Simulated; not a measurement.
System: Ga2AsP, space group R3m, 4 atoms in the primitive cell. The cell is scaled at fixed shape and fractional positions. At 21.46 Å³/atom, a = 3.930 Å, c = 19.252 Å (hexagonal axes). Level of theory: PBE, built-in PAW, no spin polarisation, no spin-orbit coupling, 8×8×8 k mesh, 420 eV cutoff.

At 21.46 Å³/atom the lowest conduction levels at the points plotted lie 1.00 eV (Γ), 1.19 eV (F), 1.47 eV (Z) and 2.02 eV (L) above the valence top at Γ.

**How does each level move from 20.17 Å³/atom to 22.75 Å³/atom?**

Γ falls by 0.77 eV, F falls by 0.27 eV, Z falls by 0.38 eV and L rises by 0.04 eV. Straight lines against ln V have slopes of −6.5 eV at Γ, −2.3 eV at F, −3.2 eV at Z and +0.4 eV at L. The points bend away from straight lines by up to 0.04 eV, so these are means over the range.

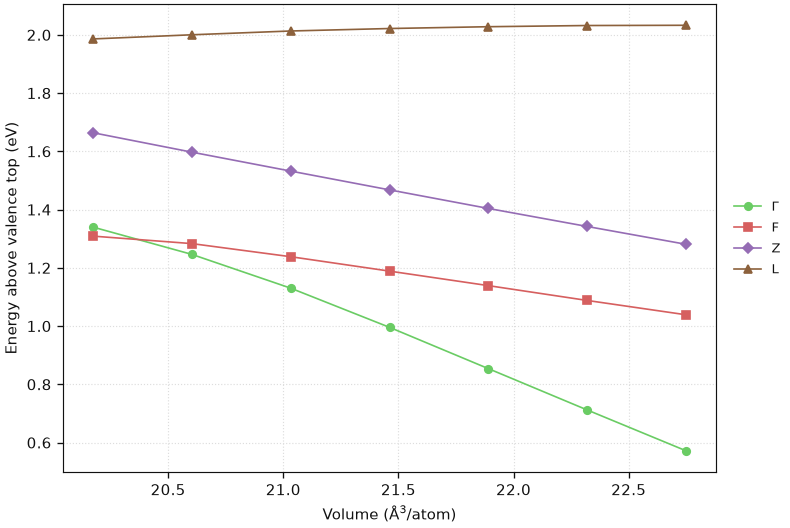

Lowest conduction level at each named k point, counted from the valence-band top at Γ. In reduced coordinates of the cell that was run, F is (0.5, 0.5, 0), Z is (0.5, 0.5, 0.5) and L is (0.5, 0, 0).

```csv
volume,Γ (eV),F (eV),Z (eV),L (eV),pressure (GPa)
20.17 Å³/atom,1.34,1.31,1.66,1.99,8.4
20.60 Å³/atom,1.25,1.28,1.60,2.00,6.3
21.03 Å³/atom,1.13,1.24,1.53,2.01,4.4
21.46 Å³/atom,1.00,1.19,1.47,2.02,2.7
21.89 Å³/atom,0.85,1.14,1.40,2.03,1.1
22.32 Å³/atom,0.71,1.09,1.34,2.03,−0.2
22.75 Å³/atom,0.57,1.04,1.28,2.03,−1.5
```

Spin-orbit coupling is left out, which matters for As. LDA, GGA and most meta-GGA functionals understate gaps. The cell comes from a database of computed structures, and whether it is the stable form of this composition wasn't checked.

Cost: 7 timed runs behind this (PBE single point; inputs of 4 atoms) needed 5.5 to 8.7 s of wall time each (median 5.8 s), on 2 threads of Arm Neoverse V2. Launch command: `dft run input.yaml --threads 2 --pin off --max-ram 5120MiB --backend cpu --events-out ev --progress --plain --runs-dir out`. The hosts were shared, so the times are rough. The program was a development build.
